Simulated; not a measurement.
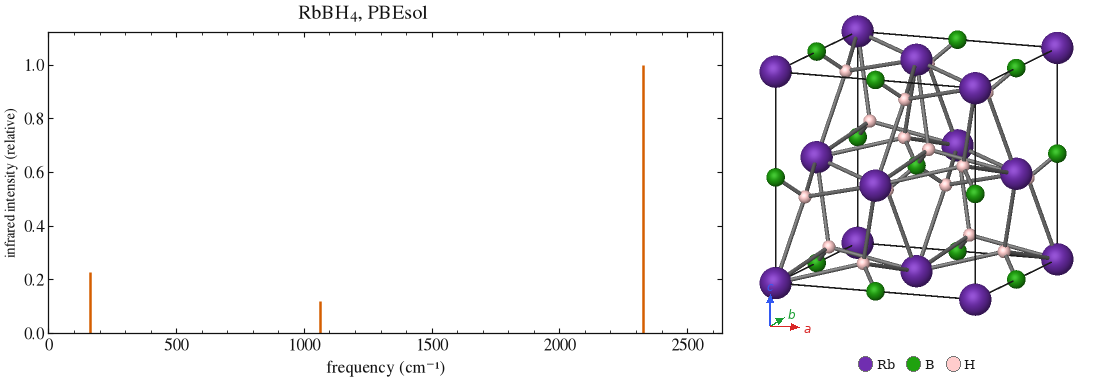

Plotted: infrared spectrum of the zone-centre phonons for RbBH₄, space group F-43m (No. 216). The spectrum is scaled to its strongest line. These are zero-field (TO) frequencies; inactive modes don't show. The conventional cell is drawn beside the plot.

Starting cell:
```
Rb B H
1.0
     0.00000    3.42632    3.42632
     3.42632    0.00000    3.42632
     3.42632    3.42632    0.00000
Rb B H
1 1 4
Direct
  0.00000 0.00000 0.00000
  0.50000 0.50000 0.50000
  0.60401 0.60401 0.60401
  0.18798 0.60401 0.60401
  0.60401 0.60401 0.18798
  0.60401 0.18798 0.60401
```

Method: perturbation theory at the zone centre of a relaxed insulator, optical modes (intensities summed over a level), dielectric tensors and Born charges, a negative frequency is imaginary, spin-unpolarised plane waves. Level: PBEsol.

| setting | value |
| --- | --- |
| periodic directions | 3 |
| potentials | PAW |
| wave cutoff | 420 eV |
| k mesh | 6×6×6 |

Which are the strongest infrared lines?

Answer. The strongest infrared line is at 2329.1 cm⁻¹, followed by 164.4 (23 % of it) and 1062.8 (12 % of it).

Timing: the PBEsol phonon run behind this took 9.6 s of wall time on 4 threads of Arm Neoverse V2, with a peak memory of 0.61 GiB. The command was `dft run input.yaml --threads 4 --pin off --max-ram 5529MiB --backend cpu --events-out ev --progress --plain --runs-dir out`. The host was shared, so the time is rough. The program was a development build.
